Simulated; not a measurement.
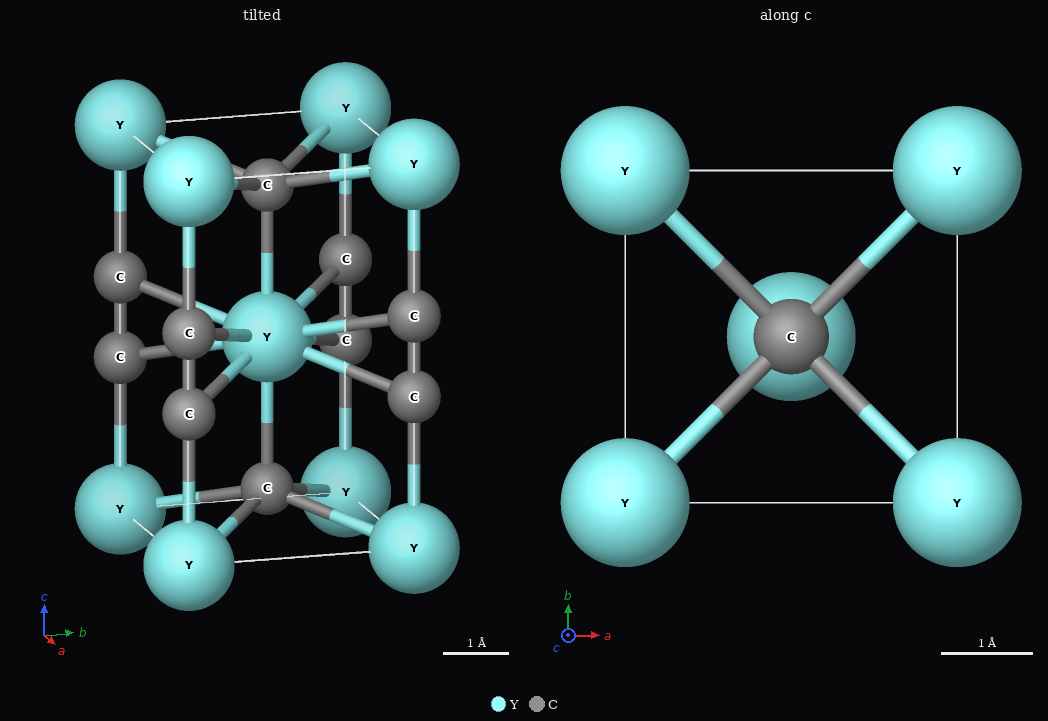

An orthographic ball-and-stick view of the structure, slightly off an axis and along the c axis. The wireframe shows the conventional unit cell.

YC2, space group I4/mmm (No. 139), a = 3.677 Å, b = 3.677 Å, c = 6.194 Å, α = 90.00°, β = 90.00°, γ = 90.00°. Starting structure: a structure as deposited in the Crystallography Open Database. Earlier steps of the study may have refined or changed the cell and positions. A calculation with the program used it as input.

This one geometry was computed with an electronic-structure code (DFT, plane waves, PAW) at four levels of theory: PBE with spin-orbit coupling, r2SCAN, LDA and PBE.

Which level gives the highest pressure at this volume, and what does that say about its equilibrium volume?

Answer. Highest: PBE with spin-orbit coupling (0.0 GPa) and PBE (0.0 GPa), which points to the largest equilibrium volume. Lowest, with the smallest volume: LDA (-7.4 GPa). Levels within 0.5 GPa of each other can't be told apart.

How does the band gap change with the level of theory?

Answer. All levels give a metal.

Collect the results in a table.

Answer.
| level | cutoff (eV) | k-mesh of the run's cell | gap (eV) | pressure (GPa) |
| --- | --- | --- | --- | --- |
| PBE with spin-orbit coupling | 420 | 16×16×16 | metal | 0.0 |
| r2SCAN | 500 | 16×16×16 | metal | -0.9 |
| LDA | 420 | 16×16×16 | metal | -7.4 |
| PBE | 420 | 16×16×16 | metal | 0.0 |

Gaps are taken on the k-mesh, the band path or extra points of each run.

Wall time of the runs with 3 atoms in the input: LDA single point, 33 s; PBE single point, 34 s; r2SCAN single point, 50 s; PBE single point with spin-orbit coupling, 51 s. They ran on one thread of Intel Xeon 6975P-C (Granite Rapids). Launch command: `dft run input.yaml --threads 1 --pin off --max-ram 2560MiB --backend cpu --events-out ev --progress --plain --runs-dir out`. Each time covers all that its run computed. The hosts were shared, so the times are rough. The program was a development build.
